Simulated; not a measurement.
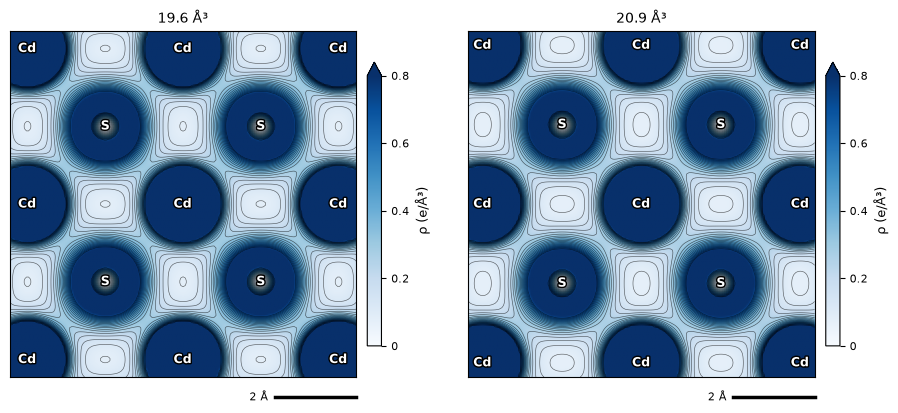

CdS. The valence pseudo-density of cells scaled evenly to different volumes (given per atom above each panel), on the (011) plane of each (indices in the axes of the cell below), at one length scale and on one colour scale.

A structure from a database of computed crystals, not necessarily the ambient phase.

Computed with Kohn-Sham DFT of a periodic cell, PBE, built-in PAW.

The largest cell:

```yaml
crystal:
  lattice:
    - [0.00000, 2.75324, 2.75324]
    - [2.75324, 0.00000, 2.75324]
    - [2.75324, 2.75324, 0.00000]
  atoms:
    - { symbol: Cd, position: [0.00000, 0.00000, 0.00000] }
    - { symbol: S, position: [0.50000, 0.50000, 0.50000] }
```

| volume (Å³/atom) | Cd–S contact in the plane (Å) | ρ at its midpoint (e/Å³) | pressure (GPa) | gap on the mesh (eV) | 
| --- | --- | --- | --- | --- |
| 19.62 | 2.697 | 0.297 | 4.6 | 0.26 | 
| 20.04 | 2.716 | ? | ? | ? | 
| 20.87 | 2.753 | 0.269 | −0.4 | 0.26 | 

> Estimate the missing row, and compare with the calculation.

Over the known rows ln ρ falls by 1.77 per Å of Cd–S distance (the line through the two), which gives 0.287 e/Å³ at 2.716 Å; the calculation gives 0.287 e/Å³. For the pressure, a straight line in volume between the neighbouring rows gives 2.9 GPa; the calculation gives 2.7. For the gap on the mesh, a straight line in volume between the neighbouring rows gives 0.26 eV; the calculation gives 0.26.

Run times: 3 timed runs behind this (PBE single point; inputs of 2 atoms) took 1.3 to 1.4 s of wall time each, on one thread of Intel Xeon at 2.3 GHz. Launch command: `dft run input.yaml --threads 1 --pin off --max-ram 3584MiB --backend cpu --events-out ev --progress --plain --runs-dir out`. The hosts were shared, so the times are rough. The program was a development build.
